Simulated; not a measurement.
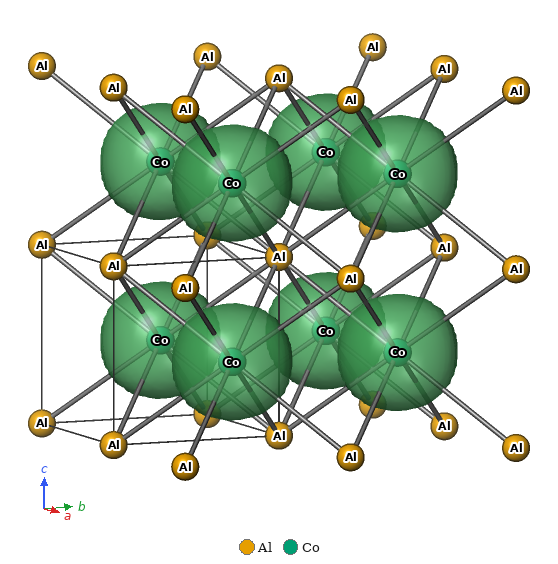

*AlCo. Isosurface of the valence charge density (pseudo) at 0.6 e/Å³ (green), seen at an oblique angle. Sticks mark near contacts.*

Space group Pm-3m; a cell that goes back to a database of computed crystals (as listed there, or changed since), not necessarily the ambient phase; computed pressure about 2 GPa in this cell; computed without spin polarisation.

The calculation used DFT PBEsol, scalar-relativistic, plane waves, PAW.

Core electrons are frozen (PAW), and the valence fields are smoothed inside the atomic spheres.

> What does this surface tell about the bonding?

At this value the density breaks into separate islands; it holds about 75 % of the electrons treated as valence (semicore included). It bridges none of the near contacts. It is pinched off along the sampled Al–Co (2.44 Å) contacts. On the grid the lowest density along these lines, outside the cores, is 0.28 e/Å³ (Al–Co, 2.44 Å).

> Does the calculation make it a metal, or give it a gap?

It is gapless in this calculation (a metal or semimetal).

Cost: the run behind this (2 atoms in its input) took 10 s of wall time on one thread of Arm Neoverse V1, with a peak memory of 0.33 GiB. Command: `dft run input.yaml --threads 1 --pin off --max-ram 2560MiB --backend cpu --events-out ev --progress --plain --runs-dir out`. The host was shared, so the time is rough. The program was a development build.
